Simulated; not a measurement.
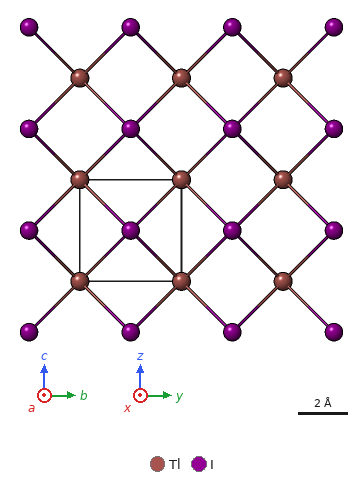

Crystalline TlI (Pm-3m): the ratio of the cell's length along z to its lengths across, counted as 1 for the reference, is changed at fixed volume (a tetragonal or Bain path), with the atoms kept at their fractional coordinates. x, y and z are the Cartesian axes of the input. The picture shows the reference cell. Style: ball-and-stick. Shown: the cell of the calculation, repeated 2 × 2 × 2 with one cell outlined, along the a axis.

The calculation used DFT LDA, scalar-relativistic, plane waves, PAW. Settings: plane-wave cutoff 420 eV; k-point mesh 8 × 8 × 8; occupations gaussian; smearing width 0.05 eV; no spin polarisation. Energies (free energies at the smearing named) are counted from the cell as listed in its source, which wasn't relaxed.

```
Tl I
1.0
     4.19800    0.00000    0.00000
     0.00000    4.19800    0.00000
     0.00000    0.00000    4.19800
Tl I
1 1
Direct
  0.00000 0.00000 0.00000
  0.50000 0.50000 0.50000
```

> What energies does the calculation give (the relative ratio: 0.650, 0.707, 0.780, 0.850, 0.920, 1.000, 1.100, 1.200, 1.300, 1.414)?

```
axial ratio over its reference value  E − E(ref) (meV/atom)
                               0.650                    373
                               0.707                    270
                               0.780                    140
                               0.850                     55
                               0.920                     13
                               1.000                      0
                               1.100                     16
                               1.200                     60
                               1.300                    128
                               1.414                    228
```

The lowest computed point lies at the relative ratio 1.00 (0 meV/atom). The end points stand at 373 meV/atom (0.65) and 228 meV/atom (1.414). The unrelaxed reference is under a pressure of −2.1 GPa. The distortion takes the space group from Pm-3m to P4/mmm. At the relative ratio 1.414 the cell of the drawing goes a 4.198 → 3.740 Å, b 4.198 → 3.740 Å, c 4.198 → 5.289 Å. The band gap on the mesh, 1.52 eV in the reference, closes at 0.65, 0.707, 0.78, 1.414.

Time and hardware: 10 of the runs behind this (LDA single point; inputs of 2 atoms) took 2.9 to 5.7 s of wall time each (median 3.4 s), on one thread of virtual AMD Turin (Zen 5). Launch command: `dft run input.yaml --threads 1 --pin off --max-ram 2560MiB --backend cpu --events-out ev --progress --plain --runs-dir out`. The hosts were shared, so the times are rough. The program was a development build.
